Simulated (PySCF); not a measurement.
## Band-structure run of Bi

System: Bi (1 atom in the cell).
Method: Kohn-Sham DFT of a periodic cell in Gaussian orbitals, r2SCAN, DZVP-MOLOPT-SR/GTH-PBE (PySCF 2.14.0).

The structure derives from a Materials Project entry. The run did not end well.

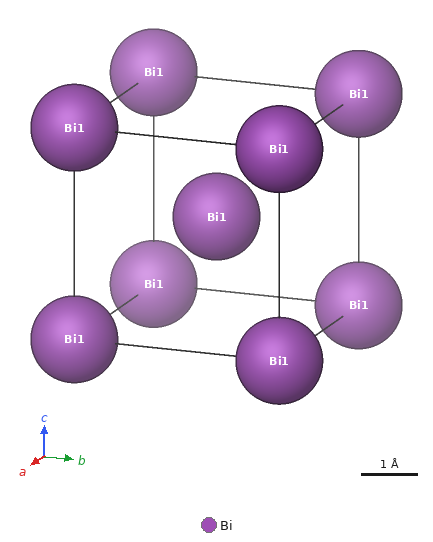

The input geometry (spheres-only view of the cell 2 times as large as that of the calculation, set on its symmetry axes, seen slightly off an axis; atoms are numbered from 1 in the order of the input).

Outcome

```tsv
quantity	value
outcome	stopped at the time limit
space group (tolerance 0.01 Å)	Im-3m (229)
hardware	4 threads of Intel Xeon @ 2.50GHz (Skylake/Cascade Lake), 189 GiB of memory available, shared host
wall time	21 min (CPU time 30 min)
peak memory	5.5 GiB
```

Diagnosis

The run was cut off by its time limit, so the output is incomplete.

The input
```python
import json
import numpy as np
from pyscf.pbc import gto, scf, dft, df

cell = gto.Cell()
cell.basis = 'DZVP-MOLOPT-SR-GTH-q5'
cell.pseudo = 'GTH-PBE-q5'
cell.fromfile('Bi.cif')
cell.ke_cutoff = 50  # hartree
cell.exp_to_discard = 0.02
cell.precision = 1e-08
cell.space_group_symmetry = True
cell.symmorphic = False
cell.max_memory = 5880  # MB
cell.verbose = 4
cell.build()

res = {}
kpts = cell.make_kpts([10, 10, 10], space_group_symmetry=True, time_reversal_symmetry=True)
cell.space_group_symmetry = False  # the mesh holds the operations; no search on the supercells of the integral code
mf = dft.KRKS(cell, kpts, xc='r2scan')
mf = mf.multigrid_numint()
mf = mf.smearing(sigma=0.00183747, method='fermi')  # hartree
mf.conv_tol = 1e-07
mf.max_cycle = 60

mf.kernel()
res.update(converged=bool(mf.converged), e_tot=mf.e_tot, nelec=cell.nelectron, nao=cell.nao, mesh=list(map(int, cell.mesh)), a=cell.lattice_vectors().tolist(), coords=cell.atom_coords().tolist(),
           mo_energy=[np.real(x).tolist() for x in mf.mo_energy], mo_occ=[np.real(x).tolist() for x in mf.mo_occ])
res.update(e_free=mf.e_free, e_zero=mf.e_zero)
res.update(kpts=kpts.kpts_scaled_ibz.tolist(), weights=kpts.weights_ibz.tolist())
res['parts'] = {k: float(np.real(v)) for k, v in mf.scf_summary.items() if np.isscalar(v)}
json.dump(res, open('results.json', 'w'))
if not mf.converged:
    raise SystemExit('SCF not converged')

print('levels (eV)')
for i, kp in enumerate(res['kpts'][:40]):
    print('k %7.4f %7.4f %7.4f  ' % tuple(kp), ' '.join('%.3f' % (x * 27.211386) for x in res['mo_energy'][i][:8]))

mf = mf.to_khf()  # unfold to the whole mesh
kpts = mf.kpts
# Mulliken populations
dm, s = np.asarray(mf.make_rdm1()), np.asarray(mf.get_ovlp())
sites = cell.aoslice_by_atom()[:, 2:]
tot = np.einsum('kij,kji->i', dm, s).real / len(kpts)
res['mulliken'] = [cell.atom_charge(i) - tot[a0:a1].sum() for i, (a0, a1) in enumerate(sites)]
print('Mulliken charges', np.round(res['mulliken'], 5))

scaled = np.array([[0.0, 0.0, 0.0], [0.0625, -0.0625, 0.0625], [0.125, -0.125, 0.125], [0.1875, -0.1875, 0.1875], [0.25, -0.25, 0.25], [0.3125, -0.3125, 0.3125], [0.375, -0.375, 0.375], [0.4375, -0.4375, 0.4375], [0.5, -0.5, 0.5], [0.4, -0.4, 0.5], [0.3, -0.3, 0.5], [0.2, -0.2, 0.5], [0.1, -0.1, 0.5], [0.0, 0.0, 0.5], [0.0, 0.0, 0.4], [0.0, 0.0, 0.3], [0.0, 0.0, 0.2], [0.0, 0.0, 0.1], [0.0, 0.0, 0.0], [0.03125, 0.03125, 0.03125], [0.0625, 0.0625, 0.0625], [0.09375, 0.09375, 0.09375], [0.125, 0.125, 0.125], [0.15625, 0.15625, 0.15625], [0.1875, 0.1875, 0.1875], [0.21875, 0.21875, 0.21875], [0.25, 0.25, 0.25], [0.28125, 0.15625, 0.28125], [0.3125, 0.0625, 0.3125], [0.34375, -0.03125, 0.34375], [0.375, -0.125, 0.375], [0.40625, -0.21875, 0.40625], [0.4375, -0.3125, 0.4375], [0.46875, -0.40625, 0.46875], [0.5, -0.5, 0.5], [0.25, 0.25, 0.25], [0.1875, 0.1875, 0.3125], [0.125, 0.125, 0.375], [0.0625, 0.0625, 0.4375], [0.0, 0.0, 0.5]])  # GHNGPH,PN
e_kn = mf.get_bands(cell.get_abs_kpts(scaled))[0]
res.update(band_k=np.asarray(scaled).tolist(), bands=np.asarray(e_kn).real.tolist())
for kp, e in zip(scaled, np.asarray(e_kn).real):
    print('k %7.4f %7.4f %7.4f  ' % tuple(kp), ' '.join('%8.3f' % (x * 27.211386) for x in e[:9]))
res['done'] = True
json.dump(res, open('results.json', 'w'))
```

File Bi.cif
```
data_Bi
_cell_length_a 3.43193835
_cell_length_b 3.43193835
_cell_length_c 3.43193835
_cell_angle_alpha 109.47122063
_cell_angle_beta 109.47122063
_cell_angle_gamma 109.47122063
_space_group_name_H-M_alt 'P1'
_space_group_name_Hall 'P 1'
_space_group_IT_number 1
loop_
_space_group_symop_operation_xyz
'x,y,z'
loop_
_atom_site_label
_atom_site_type_symbol
_atom_site_symmetry_multiplicity
_atom_site_Wyckoff_symbol
_atom_site_fract_x
_atom_site_fract_y
_atom_site_fract_z
_atom_site_occupancy
Bi1 Bi 1 a 0.0000000000 0.0000000000 0.0000000000 1
```

Run as:
```bash
OMP_NUM_THREADS=4 python -u run.py > log
```

The program's output
```
UserWarning: Electron number 5 and spin 0 are not consistent in cell

  warnings.warn('Electron number %d and spin %d are not consistent '
Discarded 0 diffused primitive functions, 0 contracted functions
time reversal: False
k-points in IBZ                         weights
  0:  0.000000,  0.000000,  0.000000    1/1000
  1:  0.500000,  0.500000, -0.000000    6/1000
  2:  0.500000,  0.500000,  0.500000    1/1000
  3:  0.600000,  0.400000,  0.000000    12/1000
  4:  0.600000,  0.500000,  0.500000    12/1000
  5:  0.600000,  0.600000,  0.400000    6/1000
  6:  0.700000,  0.300000,  0.000000    12/1000
  7:  0.700000,  0.500000,  0.400000    24/1000
  8:  0.700000,  0.500000,  0.500000    12/1000
  9:  0.700000,  0.600000,  0.400000    24/1000
 10:  0.700000,  0.700000,  0.300000    6/1000
 11:  0.700000,  0.700000,  0.600000    24/1000
 12:  0.800000,  0.200000,  0.000000    12/1000
 13:  0.800000,  0.400000,  0.400000    8/1000
 14:  0.800000,  0.500000,  0.400000    48/1000
 15:  0.800000,  0.500000,  0.500000    12/1000
 16:  0.800000,  0.600000,  0.300000    24/1000
 17:  0.800000,  0.600000,  0.400000    24/1000
 18:  0.800000,  0.600000,  0.600000    24/1000
 19:  0.800000,  0.700000,  0.300000    24/1000
 20:  0.800000,  0.700000,  0.500000    48/1000
 21:  0.800000,  0.800000,  0.200000    6/1000
 22:  0.800000,  0.800000,  0.400000    24/1000
 23:  0.800000,  0.800000,  0.700000    12/1000
 24:  0.800000,  0.800000,  0.800000    8/1000
 25:  0.900000,  0.100000,  0.000000    12/1000
 26:  0.900000,  0.400000,  0.400000    24/1000
 27:  0.900000,  0.500000,  0.300000    24/1000
 28:  0.900000,  0.500000,  0.400000    48/1000
 29:  0.900000,  0.500000,  0.500000    12/1000
 30:  0.900000,  0.600000,  0.300000    48/1000
 31:  0.900000,  0.600000,  0.400000    24/1000
 32:  0.900000,  0.600000,  0.500000    48/1000
 33:  0.900000,  0.700000,  0.200000    24/1000
 34:  0.900000,  0.700000,  0.300000    24/1000
 35:  0.900000,  0.700000,  0.400000    48/1000
 36:  0.900000,  0.700000,  0.700000    8/1000
 37:  0.900000,  0.800000,  0.200000    24/1000
 38:  0.900000,  0.800000,  0.300000    48/1000
 39:  0.900000,  0.800000,  0.700000    48/1000
 40:  0.900000,  0.800000,  0.800000    24/1000
 41:  0.900000,  0.900000,  0.100000    6/1000
 42:  0.900000,  0.900000,  0.200000    24/1000
 43:  0.900000,  0.900000,  0.600000    12/1000
 44:  0.900000,  0.900000,  0.700000    24/1000
 45:  0.900000,  0.900000,  0.800000    24/1000
 46:  0.900000,  0.900000,  0.900000    8/1000

******** <class 'pyscf.pbc.scf.smearing.SmearingKsymAdaptedKRKS'> ********
method = SmearingKsymAdaptedKRKS
initial guess = minao
damping factor = 0
level_shift factor = 0
DIIS = <class 'pyscf.scf.diis.CDIIS'>
diis_start_cycle = 1
diis_space = 8
diis_damp = 0
SCF conv_tol = 1e-07
SCF conv_tol_grad = None
SCF max_cycles = 60
direct_scf = True
direct_scf_tol = 1e-13

******** PBC SCF flags ********
N kpts (BZ) = 1000
N kpts (IBZ) = 47
Exchange divergence treatment (exxdiv) = ewald
    madelung (= occupied orbital energy shift) = 0.04859618788609585
    Total energy shift due to Ewald probe charge = -1/2 * Nelec*madelung = -0.121490469715
DF object = <pyscf.pbc.df.fft.FFTDF object>
XC functionals = r2scan
small_rho_cutoff = 0
Uniform grid, mesh = [23 23 23]
Set gradient conv threshold to 0.000316228
nelec by numeric integration = 5.000000000000002
init E= -5.4870484585434
    sigma = 0.00183747  Optimized mu = 0.265746720856  entropy = 0.107606539733
nelec by numeric integration = 5.000000000163642
    Total E(T) = -5.51912496616424  Free energy = -5.5193226899528  E0 = -5.51922382805852
cycle= 1 E= -5.51912496616424  delta_E= -0.0321  |g|= 0.0635  |ddm|= 12.7
    sigma = 0.00183747  Optimized mu = 0.259321312949  entropy = 0.0991257412351
```
